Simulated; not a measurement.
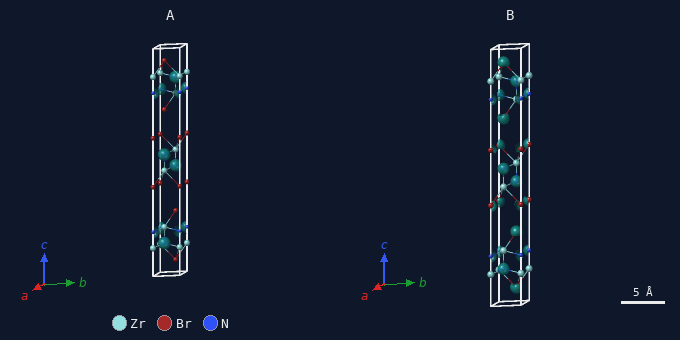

ZrBrN: densities of the states in two energy windows, as isosurfaces (each at a level of its own) in the conventional cell.

Space group R-3m. The cell comes from a database of computed structures, not from a measurement.

Method: DFT PBE, scalar-relativistic, plane waves, PAW.

In a PAW calculation such maps are meaningful between the atoms, not at the nuclei.

Question: The windows, about the valence-band maximum, are −13.3 to −12.4 eV and −5.0 to 0.0 eV. Which panel shows which?

Answer: Panel A: −13.3 to −12.4 eV, a separate group of bands (semicore or deep states), mainly N 2s (70 %) and Zr 4d (15 %).
Panel B: −5.0 to 0.0 eV, the whole upper valence band, mainly Br 4p (45 %), N 2p (35 %) and Zr 4d (20 %).
The characters are Löwdin shares on a minimal set of atomic orbitals.

Time and hardware: of two timed runs behind this (inputs of 6 atoms), the shorter took 51 s of wall time and the longer 88 s, on 2 threads of Arm Neoverse N1. The hosts were shared, and the program was a development build.
